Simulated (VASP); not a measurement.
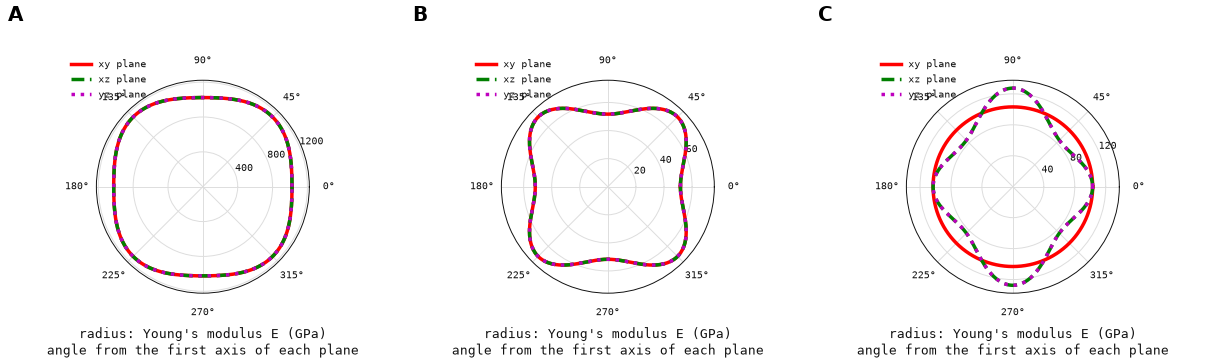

Each panel shows the Young's modulus as a function of direction in the xy, xz and yz planes for one of these solids: C, Fd-3m (No. 227), 5.7 Å³/atom; GaAs, P6_3mc (No. 186), 23.8 Å³/atom; GaSb, F-43m (No. 216), 30.1 Å³/atom.

Computed with VASP 6.6.1: plane-wave DFT, no spin polarisation; elastic constants in Voigt order on the axes of the given cell. Level: PBE.

Which panel belongs to which solid?

Answer. A is C (E along x, y, z: 1020, 1020, 1020 GPa); B is GaSb (E along x, y, z: 51.7, 51.7, 51.7 GPa); C is GaAs (E along x, y, z: 103, 103, 127 GPa).

Run times: 3 timed runs behind this (PBE elastic-constant; inputs of 2 to 4 atoms) took 95 s to 20 min of wall time each, on one MPI rank of various Intel Xeon processors. The hosts were shared, so the times are rough.
